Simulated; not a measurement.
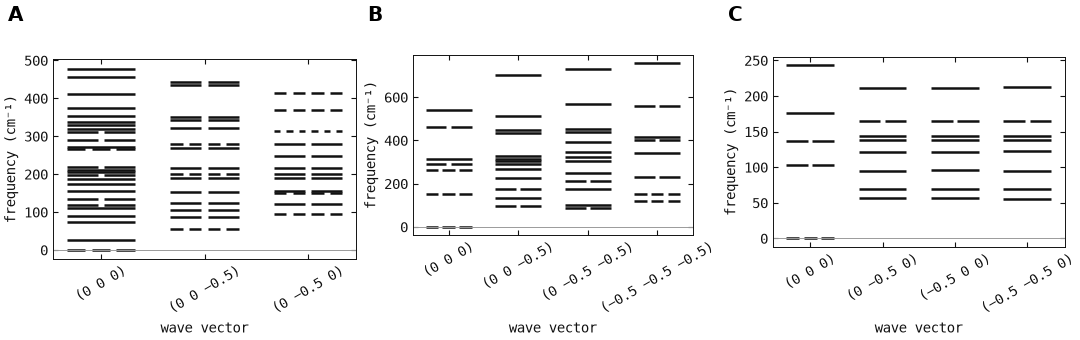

Each panel shows the phonon frequencies at several wave vectors (in fractions of the reciprocal vectors of the given cell) for one of these solids: BaTiO₃, R3m (No. 160), 13.4 Å³/atom; SnSe₂, P-1 (No. 2), 31.9 Å³/atom; ZnF₂, Pnma (No. 62), 13.3 Å³/atom.

Calculation: harmonic phonon frequencies at the irreducible points of a q mesh with atoms at rest in the given cell, q in fractions of the reciprocal cell vectors, no long-range term at q = 0, imaginary frequencies are negative, the first points where there are many; plane waves with PAW datasets. Level: PBE, no spin polarisation.

### Match the panels to the solids.

A is ZnF₂ (modes from 0.0 to 478.8 cm⁻¹); B is BaTiO₃ (modes from 0.0 to 756.6 cm⁻¹); C is SnSe₂ (modes from 0.0 to 243.1 cm⁻¹).

For BaTiO₃, limits of the calculation: vibrations at or below zero.

For SnSe₂, limits of the calculation: response not fully shown to be converged on the k mesh.

Time and hardware: 3 timed runs behind this (PBE phonon) needed 6.5 to 13 min of wall time each, on 1 to 4 threads of AMD EPYC 9R45 (Zen 5) or Intel Xeon Platinum 8375C (Ice Lake). The hosts were shared, and the program was a development build.
